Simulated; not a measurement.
Ti$_{15}$PO$_{32}$ (charge +1): single-point calculation (part 3 of 3)

The same run, continued: Ti$_{15}$PO$_{32}$ (defect cell, 48 atoms in the cell, total charge +1); DFT PBE, scalar-relativistic, plane waves, PAW, spin-polarised; cutoff 420 eV, 2×2×1 k-mesh, Gaussian smearing of 0.05 eV, collinear spins. The structure derives from a Materials Project entry.

### Output, continued
```
  k-point 3 ↓: bands = ["-50.3860", "-50.3173", "-50.2822", "-50.2732", "-50.2134", "-50.1996", "-50.1908", "-50.1805", "-50.1233", "-50.1086", "-50.0857", "-50.0823", "-50.0661", "-50.0209", "-49.9576", "-26.6936", "-26.6578", "-26.6493", "-26.6322", "-26.6085", "-26.5985", "-26.5916", "-26.5714", "-26.5553", "-26.5505", "-26.5464", "-26.5297", "-26.5272", "-26.5159", "-26.5096", "-26.4978", "-26.4839", "-26.4723", "-26.4608", "-26.4509", "-26.4505", "-26.4386", "-26.4246", "-26.4238", "-26.4171",
      "-26.4131", "-26.4078", "-26.4018", "-26.3875", "-26.3815", "-26.3761", "-26.3706", "-26.3629", "-26.3580", "-26.3513", "-26.3369", "-26.3253", "-26.3230", "-26.3072", "-26.2899", "-26.2782", "-26.2389", "-26.2223", "-26.1899", "-26.1790", "-13.5200", "-11.5432", "-11.2517", "-11.2276", "-10.9449", "-10.8904", "-10.6862", "-10.5411", "-10.4492", "-10.4269", "-10.3942", "-10.3197", "-10.2795", "-10.1954", "-10.1866", "-10.0738", "-10.0638", "-10.0375", "-10.0185", "-9.9882",
      "-9.9714", "-9.9537", "-9.9116", "-9.8466", "-9.8251", "-9.8038", "-9.7873", "-9.7746", "-9.7550", "-9.7326", "-9.6985", "-9.6712", "-2.1975", "0.3868", "0.5308", "0.6697", "1.6438", "1.6510", "1.8208", "1.8699", "1.9463", "1.9677", "1.9727", "2.0835", "2.1306", "2.1579", "2.1787", "2.2105", "2.2114", "2.2974", "2.3134", "2.3319", "2.4037", "2.4935", "2.5332", "2.5710", "2.6224", "2.6504", "2.7027", "2.7333",
      "2.8434", "2.8601", "2.8774", "2.9897", "3.0203", "3.0349", "3.0976", "3.1240", "3.1652", "3.1784", "3.2443", "3.3314", "3.3474", "3.3792", "3.5491", "3.6073", "3.6446", "3.6774", "3.6785", "3.7001", "3.7920", "3.8018", "3.8678", "3.9228", "3.9439", "4.0289", "4.0615", "4.1103", "4.1216", "4.2155", "4.2647", "4.3336", "4.3713", "4.4142", "4.4912", "4.5291", "4.5835", "4.6083", "4.6572", "4.7332",
      "4.7434", "4.8206", "4.8300", "4.8333", "4.9170", "4.9513", "5.0061", "5.0803", "5.1459", "5.1999", "5.2701", "5.3351", "5.3625", "5.3904", "5.4410", "5.4939", "5.5406", "5.5423", "5.5934", "5.6060", "5.6829", "5.7488", "5.7685", "5.7902", "5.8011", "5.8876", "5.9561", "6.0061", "8.8818", "8.9718", "8.9871", "9.0123", "9.0538", "9.1610", "9.1748", "9.2000", "9.2455", "9.2568", "9.2964", "9.3165",
      "9.3327", "9.3491", "9.3992", "9.4118", "9.4340", "9.4636", "9.4847", "9.5838", "9.6317", "9.6719", "9.6753", "9.7514", "9.9129", "9.9507", "9.9989", "10.0510", "10.0791", "10.1045", "10.1666", "10.2111", "10.2423", "10.2612", "10.3433", "10.3615", "10.3657", "10.4149", "10.4407", "10.4568", "10.4913", "10.5425", "10.6030", "10.6387", "10.6638", "10.8312", "10.9707", "11.1205", "11.2294"]
--- Löwdin populations: 48 sites ---
  site symbol       q [e]    m [muB]
     0      P      2.9353    -0.0000
     1     Ti     10.6249    -0.0000
     2     Ti     10.6298    -0.0000
     3     Ti     10.6256    -0.0000
     4     Ti     10.5900    -0.0000
     5     Ti     10.6065    -0.0000
     6     Ti     10.6238    -0.0000
     7     Ti     10.6046    -0.0000
     8     Ti     10.6139    -0.0000
     9     Ti     10.6291    -0.0000
    10     Ti     10.6335    -0.0000
    11     Ti     10.6386    -0.0000
    12     Ti     10.6284    -0.0000
    13     Ti     10.5973    -0.0000
    14     Ti     10.6168    -0.0000
    15     Ti     10.6097    -0.0000
    16      O      6.6578     0.0000
    17      O      6.6427     0.0000
    18      O      6.6298     0.0000
    19      O      6.6410     0.0000
    20      O      6.6608     0.0000
    21      O      6.6353     0.0000
    22      O      6.6336     0.0000
    23      O      6.6496     0.0000
    24      O      6.5311     0.0000
    25      O      6.5274     0.0000
    26      O      6.5133     0.0000
    27      O      6.5174     0.0000
    28      O      6.7101     0.0000
    29      O      6.6406     0.0000
    30      O      6.6075     0.0000
    31      O      6.6381     0.0000
    32      O      6.6558     0.0000
    33      O      6.6902     0.0000
    34      O      6.7198     0.0000
    35      O      6.6973     0.0000
    36      O      6.7067     0.0000
    37      O      6.5096     0.0000
    38      O      6.5262    -0.0000
    39      O      6.5108     0.0000
    40      O      6.6828     0.0000
    41      O      6.7397     0.0000
    42      O      6.6968     0.0000
    43      O      6.7400     0.0000
    44      O      6.6408     0.0000
    45      O      6.6502     0.0000
    46      O      6.6394     0.0000
    47      O      6.6385     0.0000
  spilling = 0.004020 (of n_electrons = 376.000000)
--- Bader charges: 48 sites ---
  site symbol  charge [e]  shift [e]    m [muB]
     0      P      3.5519     0.0039     0.0000
     1     Ti      2.2556     0.0055     0.0000
     2     Ti      2.2610     0.0052     0.0000
     3     Ti      2.2716     0.0051     0.0000
     4     Ti      2.2836     0.0037     0.0000
     5     Ti      2.2670     0.0041     0.0000
     6     Ti      2.2789     0.0044     0.0000
     7     Ti      2.2675     0.0040     0.0000
     8     Ti      2.2683     0.0048     0.0000
     9     Ti      2.2654     0.0052     0.0000
    10     Ti      2.2568     0.0056     0.0000
    11     Ti      2.2533     0.0058     0.0000
    12     Ti      2.2668     0.0051     0.0000
    13     Ti      2.2921     0.0037     0.0000
    14     Ti      2.2779     0.0043     0.0000
    15     Ti      2.2801     0.0039     0.0000
    16      O     -1.1478     0.0018     0.0000
    17      O     -1.1372     0.0022     0.0000
    18      O     -1.1244     0.0023     0.0000
    19      O     -1.1367     0.0022     0.0000
    20      O     -1.2621     0.0001     0.0000
    21      O     -1.1336     0.0019     0.0000
    22      O     -1.1162     0.0018     0.0000
    23      O     -1.1288     0.0016     0.0000
    24      O     -1.0124     0.0044     0.0000
    25      O     -1.0119     0.0046     0.0000
    26      O     -1.0013     0.0048     0.0000
    27      O     -1.0080     0.0049     0.0000
    28      O     -1.3356     0.0005     0.0000
    29      O     -1.1310     0.0020     0.0000
    30      O     -1.1125     0.0027     0.0000
    31      O     -1.1300     0.0020     0.0000
    32      O     -1.1470     0.0019     0.0000
    33      O     -1.1916     0.0012     0.0000
    34      O     -1.2117     0.0009     0.0000
    35      O     -1.2001     0.0011     0.0000
    36      O     -1.3779     0.0010     0.0000
    37      O     -0.9943     0.0049     0.0000
    38      O     -1.0130     0.0046     0.0000
    39      O     -1.0057     0.0051     0.0000
    40      O     -1.1832     0.0014     0.0000
    41      O     -1.3172     0.0004     0.0000
    42      O     -1.2014     0.0012     0.0000
    43      O     -1.3192     0.0005     0.0000
    44      O     -1.1201     0.0017     0.0000
    45      O     -1.1288     0.0016     0.0000
    46      O     -1.1286     0.0020     0.0000
    47      O     -1.1287     0.0020     0.0000
  estimated error of the sums over rays = 5.7e-4 e
```

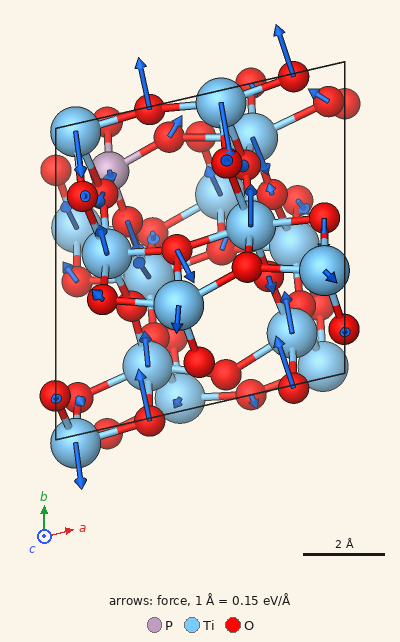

Fig. 1: Forces on the atoms as blue arrows (ball-and-stick view of the cell of the calculation, along the c axis); the smallest are left out. The largest act on Ti15 (0.25 eV/Å); O48 (0.21 eV/Å); Ti7 (0.21 eV/Å); O47 (0.20 eV/Å), among others. Atoms are counted from 1 in the order of the input and aren't labelled in the picture. The geometry is not a stationary point of this energy.

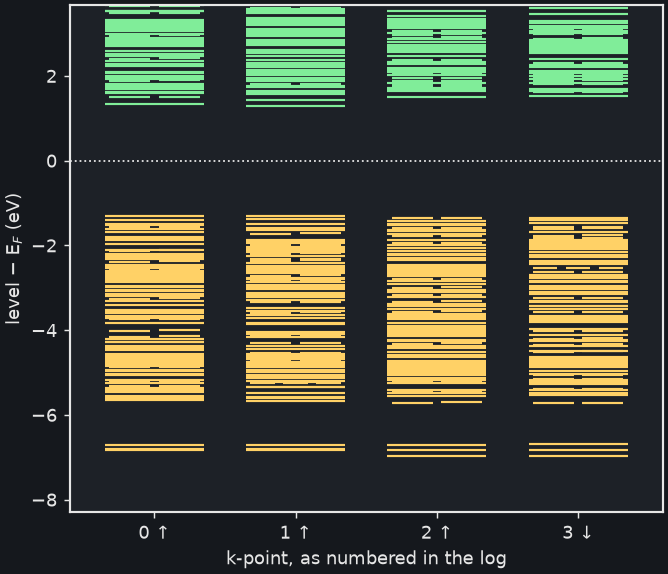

Fig. 2: Kohn–Sham levels near the Fermi level (dotted) at the few k-points that the log prints; levels within 0.02 eV of each other stand side by side. Among these points the highest filled and lowest empty levels are 2.60 eV apart, which is the gap on the mesh.

The run was set up as follows.

### The input
```yaml
crystal:
  lattice:
    - [0.0, -7.533873, 0.0]
    - [-4.225251, -1.883468, -6.328967]
    - [8.081903, -1.883468, -6.328967]
  atoms:
    - { symbol: P, position: [0.1854616582, 0.822891806, 0.4349655308], spin: 0.2 }
    - { symbol: Ti, position: [0.6812190806, 0.8232746418, 0.4528881848] }
    - { symbol: Ti, position: [0.4253695406, 0.3409905558, 0.9465221578] }
    - { symbol: Ti, position: [0.9298631109, 0.344665947, 0.9474944777] }
    - { symbol: Ti, position: [0.1770899444, 0.5592616774, 0.7342679574] }
    - { symbol: Ti, position: [0.4303342678, 0.0411417825, 0.2490465215] }
    - { symbol: Ti, position: [0.6749156328, 0.5433629214, 0.7492304606] }
    - { symbol: Ti, position: [0.9253052789, 0.0377693797, 0.2471919259] }
    - { symbol: Ti, position: [0.0720171434, 0.6656687242, 0.0459407188] }
    - { symbol: Ti, position: [0.570218191, 0.6653564756, 0.0533261372] }
    - { symbol: Ti, position: [0.3190014308, 0.1684245161, 0.5563367675] }
    - { symbol: Ti, position: [0.8180224641, 0.167685278, 0.5567385796] }
    - { symbol: Ti, position: [0.0686320149, 0.9744504157, 0.752669787] }
    - { symbol: Ti, position: [0.3216202738, 0.4543644643, 0.254462302] }
    - { symbol: Ti, position: [0.5719060209, 0.95942264, 0.7548780702] }
    - { symbol: Ti, position: [0.8257707923, 0.4482797536, 0.2540391437] }
    - { symbol: O, position: [0.0920691071, 0.7620181963, 0.8626825117] }
    - { symbol: O, position: [0.3402415261, 0.2545813197, 0.3741467454] }
    - { symbol: O, position: [0.5920277934, 0.7620999155, 0.8762380692] }
    - { symbol: O, position: [0.846995393, 0.2489376617, 0.3736163762] }
    - { symbol: O, position: [0.1779008338, -0.0183449375, 0.3045852133], spin: 0.2 }
    - { symbol: O, position: [0.6756175944, 0.0006865993, 0.2967174591] }
    - { symbol: O, position: [0.4192764176, 0.5207425364, 0.7870427503] }
    - { symbol: O, position: [0.9298495906, 0.5135584259, 0.7814101432] }
    - { symbol: O, position: [0.0003315326, 0.8652732826, 0.1284681648] }
    - { symbol: O, position: [0.5009089307, 0.8659867272, 0.1344095036] }
    - { symbol: O, position: [0.2623614486, 0.3730105692, 0.6294399275] }
    - { symbol: O, position: [0.7362334973, 0.3674973898, 0.6338901458] }
    - { symbol: O, position: [0.1627408036, 0.75477019, 0.5932708812], spin: 0.2 }
    - { symbol: O, position: [0.403032381, 0.2415441417, 0.1295316064] }
    - { symbol: O, position: [0.6568645734, 0.7414919847, 0.6289490736] }
    - { symbol: O, position: [0.9129455482, 0.2370411608, 0.1281021168] }
    - { symbol: O, position: [0.0765735916, 0.1190042975, 0.5751248271] }
    - { symbol: O, position: [0.3355200513, 0.5927430261, 0.0641482299] }
    - { symbol: O, position: [0.589237976, 0.0830418495, 0.5590487179] }
    - { symbol: O, position: [0.8374121579, 0.5887842728, 0.062671326] }
    - { symbol: O, position: [0.2482190439, 0.6470068415, 0.3668017711], spin: 0.2 }
    - { symbol: O, position: [0.7489779579, 0.6279063661, 0.3727944807] }
    - { symbol: O, position: [0.4963114834, 0.1428901247, 0.8662174931] }
    - { symbol: O, position: [0.9977304656, 0.1416779004, 0.870597899] }
    - { symbol: O, position: [0.1618690696, 0.4158507196, 0.9358800686] }
    - { symbol: O, position: [0.3926583528, 0.8877979068, 0.4388909787], spin: 0.2 }
    - { symbol: O, position: [0.6628331024, 0.4126245326, 0.9358670757] }
    - { symbol: O, position: [0.9445263881, 0.8840682847, 0.4380381766], spin: 0.2 }
    - { symbol: O, position: [0.0736611814, 0.4921374108, 0.213895951] }
    - { symbol: O, position: [0.5744299671, 0.4872921069, 0.2150794184] }
    - { symbol: O, position: [0.3249383493, 0.9910766563, 0.7129869643] }
    - { symbol: O, position: [0.8232990013, 0.9899514975, 0.7129552332] }
magnetization:
  spin_polarized: true
total_charge: 1
basis:
  ecutwfc: 420
  fft_grid_basis: typed
kpoints:
  mp_grid: { grid: [2, 2, 1] }
hamiltonian:
  xc: pbe
  pseudopotentials: { kind: paw }
scf:
  occupations: { method: gaussian, width: 0.05 }
output:
  forces: true
  stress: false
  eigenvalues: true
  bader: true
  write_density: true
  volumetric_format: npy
  populations: true
```

Launched with:
```bash
dft run input.yaml --threads 4 --pin off --max-ram 10240MiB --backend cpu --events-out ev --progress --plain --runs-dir out
```

### Summary

- outcome: converged
- electrons treated: 376
- free energy: −56479.9123 eV
- Fermi energy: 7.362 eV
- gap on the k-point mesh: 2.60 eV
- net moment of the cell: 0.00 μB
- integrated absolute moment: 0.00 μB
- largest force (length of the vector): 0.250 eV/Å
- hardware: 4 threads of AMD EPYC (Zen 5), 32 GiB of memory available, shared host
- wall time: 98 s (CPU time 6.4 min)
- peak memory: 3 GiB

The program warns: starting moments were lost or changed. The cell is charged and computed with a neutralising background, so its energy and pressure depend on the cell and aren't those of a real crystal.
